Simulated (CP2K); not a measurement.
**Energy of CsAu along an even scaling of the cell**

System: CsAu (2 atoms in the cell).
Method: Kohn-Sham DFT of a periodic cell, PBEsol, GTH-PBE with UZH-TZVP basis, no spin polarisation (CP2K 2026.2).

The 6 runs differ only in the geometry, by an even scaling of the cell at fixed fractional positions. The structure derives from an entry of the Crystallography Open Database.

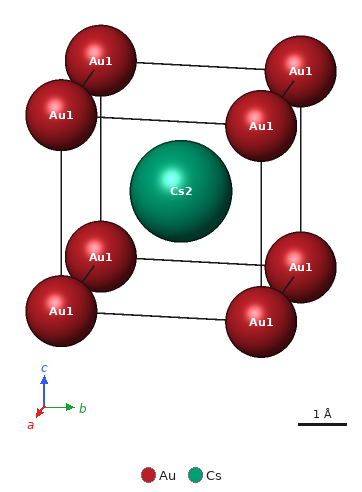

Figure 1. The structure of run 4 (spheres-only view of the cell of the calculation, seen slightly off an axis; atoms are numbered from 1 in the order of the input).

### Input of run 4
```
&GLOBAL
  PROJECT csau_eos
  RUN_TYPE ENERGY_FORCE
  PRINT_LEVEL LOW
&END GLOBAL
&FORCE_EVAL
  METHOD QS
  STRESS_TENSOR ANALYTICAL
  &DFT
    BASIS_SET_FILE_NAME BASIS_MOLOPT_UZH
    POTENTIAL_FILE_NAME POTENTIAL_UZH
    WFN_RESTART_FILE_NAME previous-RESTART.kp
    &MGRID
      CUTOFF 500
      REL_CUTOFF 60
      NGRIDS 5
    &END MGRID
    &QS
      METHOD GPW
      EPS_DEFAULT 1.0E-10
    &END QS
    &KPOINTS
      SCHEME MONKHORST-PACK 6 6 6
      GAMMA_CENTERED T
      SYMMETRY T
      SYMMETRY_BACKEND SPGLIB
    &END KPOINTS
    &SCF
      SCF_GUESS RESTART
      EPS_SCF 1.0E-6
      MAX_SCF 100
      ADDED_MOS 13
      CHOLESKY OFF
      EPS_EIGVAL 1.0E-7
      &DIAGONALIZATION ON
        ALGORITHM STANDARD
      &END DIAGONALIZATION
      &MIXING ON
        METHOD BROYDEN_MIXING
        ALPHA 0.4
        BETA 1.5
        NBUFFER 8
      &END MIXING
      &SMEAR ON
        METHOD FERMI_DIRAC
        ELECTRONIC_TEMPERATURE 580.23
      &END SMEAR
    &END SCF
    &XC
      &XC_FUNCTIONAL
        &GGA_X_PBE_SOL
        &END GGA_X_PBE_SOL
        &GGA_C_PBE_SOL
        &END GGA_C_PBE_SOL
      &END XC_FUNCTIONAL
    &END XC
    &PRINT
      &KPOINTS ON
      &END KPOINTS
      &MULLIKEN ON
      &END MULLIKEN
      &MO ON
        ENERGIES T
        OCCUPATION_NUMBERS T
        &EACH
          QS_SCF 0
        &END EACH
        ADD_LAST NUMERIC
      &END MO
    &END PRINT
  &END DFT
  &SUBSYS
    &CELL
      ABC 4.2861994973 4.2861994973 4.2861994973
      ALPHA_BETA_GAMMA 90.0000000000 90.0000000000 90.0000000000
      PERIODIC XYZ
    &END CELL
    &COORD
      SCALED
      Au  0.0000000000 0.0000000000 0.0000000000
      Cs  0.5000000000 0.5000000000 0.5000000000
    &END COORD
    &KIND Au
      BASIS_SET TZVP-MOLOPT-PBE-GTH-q11
      POTENTIAL GTH-PBE-q11
    &END KIND
    &KIND Cs
      BASIS_SET TZVP-MOLOPT-PBE-GTH-q9
      POTENTIAL GTH-PBE-q9
    &END KIND
    &PRINT
      &ATOMIC_COORDINATES ON
      &END ATOMIC_COORDINATES
      &CELL ON
      &END CELL
    &END PRINT
  &END SUBSYS
  &PRINT
    &FORCES ON
    &END FORCES
    &STRESS_TENSOR ON
    &END STRESS_TENSOR
  &END PRINT
&END FORCE_EVAL
```

Command:
```bash
OMP_NUM_THREADS=1 cp2k.psmp -i csau_eos.inp -o csau_eos.out
```

Run 5 differs from it as follows:
```diff
-      ABC 4.2861994973 4.2861994973 4.2861994973
+      ABC 4.3140327415 4.3140327415 4.3140327415
```

### Results, with one run withheld

| run | volume per atom (Å³) | free energy per atom, from the lowest run given (meV) | pressure (GPa) | gap on the mesh (eV) |
| --- | --- | --- | --- | --- |
| 1 | 36.284 | 1.72 | 0.51 | 0.66 |
| 2 | 37.056 | 0.10 | 0.17 | 0.69 |
| 3 | 37.828 | 0.00 | −0.12 | 0.73 |
| 4 | 39.372 | 3.63 | −0.61 | 0.79 |
| 5 | 40.144 | ? | ? | ? |
| 6 | 40.916 | 11.35 | −0.98 | 0.86 |

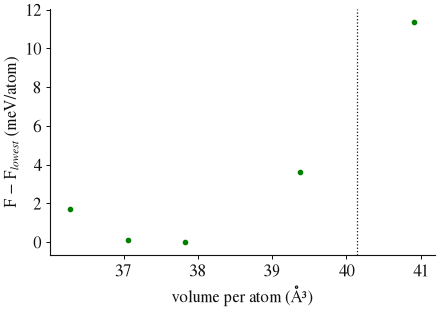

Figure 2. Free energy per atom of the runs given; the dotted line marks run 5.

Estimate the energy of run 5 from the others.

A cubic polynomial in V^(−2/3) (the Birch–Murnaghan form), fitted to the 5 runs given, misses them by under 0.01 meV per atom. With x = V^(−2/3) − 0.08811 Å⁻², it reads F = 0.49529 − 1073.5 x + 4.5574e+05 x² + 3.8495e+06 x³ (meV per atom). At run 5 it gives 7.05 meV per atom, and the run itself gives 7.04. The slope of the fit gives a pressure −dF/dV of −0.81 GPa there, and the run prints −0.81 GPa. The fit has its minimum at 37.492 Å³ per atom, where V d²F/dV² gives 14.2 GPa: the bulk modulus at this level, since symmetry fixes the shape and the positions. The gap on the mesh goes, without turning, from 0.66 eV in run 1 to 0.86 eV in run 6; run 5 has 0.83 eV. These are gaps of this functional on this mesh, which can miss the band edges; they aren't the measured gap.

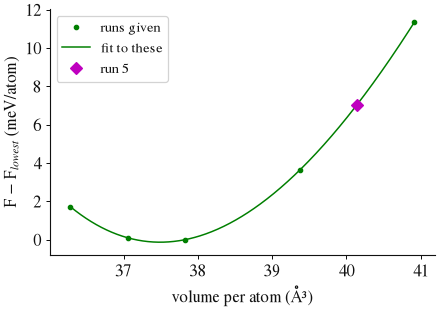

Figure 3. The fit and the withheld run.

### Some lines of the output (run 5)
```
[...]
 CELL| Volume [angstrom^3]:                                            80.287939
 CELL_REF| Volume [angstrom^3]:                                        80.287939
                        Smear method:                                FERMI_DIRAC
  Step     Update method      Time    Convergence         Total energy    Change
  Fermi energy:                                                 0.15199870481510
  Total energy:                                               -53.17454541161579
  Total energy (extrapolated to T->0):                        -53.17454534157200
 MO| E(Fermi):            0.151999 a.u.          4.136095 eV
 MO| Band gap:            0.144561 a.u.          3.933703 eV
 MO| Band gap:            0.136104 a.u.          3.703589 eV
 MO| Band gap:            0.137078 a.u.          3.730089 eV
 MO| Band gap:            0.212316 a.u.          5.777412 eV
 MO| Band gap:            0.201791 a.u.          5.491007 eV
 MO| Band gap:            0.207662 a.u.          5.650783 eV
```

Notes: Spin–orbit coupling is left out, which matters for Au.

Cost: 6 timed runs behind this (PBEsol single point; inputs of 2 atoms) needed 15 to 29 s of wall time each (median 19 s), on one thread of Intel Xeon 6975P-C (Granite Rapids). The hosts were shared with other jobs.
